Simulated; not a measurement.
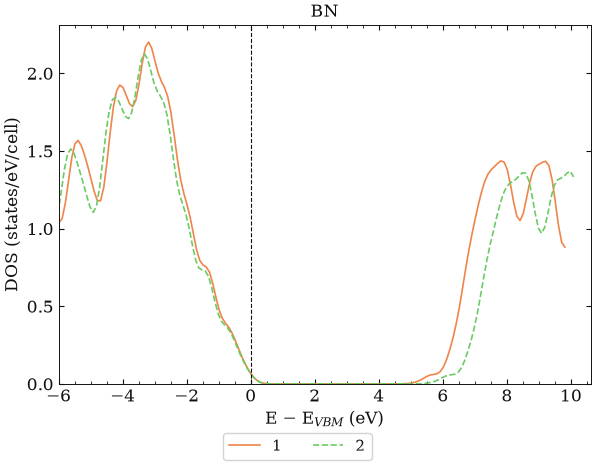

Total densities of states of wurtzite BN, space group P6_3mc, 4 atoms in the cell (a = 2.554 Å, c = 4.227 Å (hexagonal axes)), by two methods on the same cell. The DOS curves are built from the levels of the k mesh with Gaussians 0.55 eV wide, which also blur the band edges; ripples of that width can come from the mesh. Each is counted from its own valence-band top.

Q: Which curve is which? The methods: PBE, r2SCAN.

A: 1 is PBE; 2 is r2SCAN. PBE gives a gap of 5.21 eV and r2SCAN gives a gap of 5.76 eV.

Settings. PBE: built-in PAW, no spin polarisation, no spin-orbit coupling, 12×12×6 k mesh, 420 eV cutoff, Fermi-Dirac smearing of 0.05 eV. r2SCAN: built-in PAW, no spin polarisation, no spin-orbit coupling, 12×12×6 k mesh, 500 eV cutoff, Fermi-Dirac smearing of 0.05 eV.

Gaps are the smallest over all k points computed. The cell is at −0 GPa in PBE and −5 GPa in r2SCAN. LDA, GGA and most meta-GGA functionals understate gaps. The usual form of BN is layered hexagonal. r2SCAN: the PAW data sets were made with another functional.

Wall time of the runs with 4 atoms in the input: PBE band structure, 3.2 s; r2SCAN band structure, 5.9 s. They ran on one thread of Intel Xeon at 2.3 GHz. This isn't a like-for-like benchmark. The hosts were shared with other jobs. The program was a development build.
